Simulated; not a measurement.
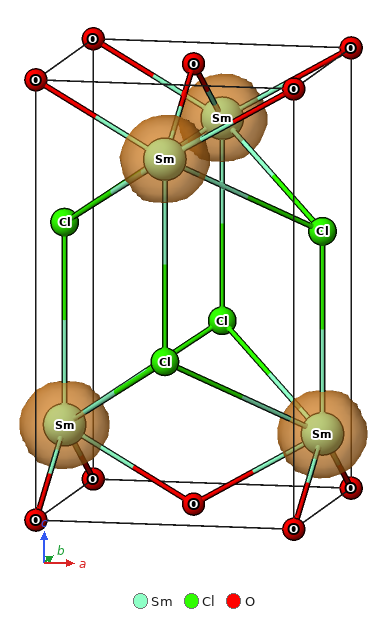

SmClO. Isosurface of the spin density (up minus down) at +1 e/Å³ (orange), seen slightly off an axis. Sticks mark near contacts.

Space group P4/nmm; computed pressure about 7 GPa in this cell; the SCF solution may not be the lowest one; no Hubbard U on the f states and no spin–orbit coupling; the program warned that a lower state may break the symmetry and an open shell was started evenly filled; spin-polarised.

These are results of an electronic-structure code, Kohn-Sham DFT of a periodic cell, BLYP, built-in PAW, not measurements.

> Where is the spin, and how is it ordered?

The largest spin moments sit on Sm: +4.9 μB (×2) in one cell of 6 atoms, with smaller moments on other sites: O (up to −0.12 μB): parallel moments (a ferromagnetic arrangement) in this solution. The cell of the calculation (6 atoms) carries 10.0 μB of net spin moment.

Timing: the BLYP band structure behind this (6 atoms in its input) took 72 s on 2 threads of Intel Xeon 6975P-C (Granite Rapids), with a peak memory of 0.83 GiB. The host was shared, so the time is rough. The program was a development build.
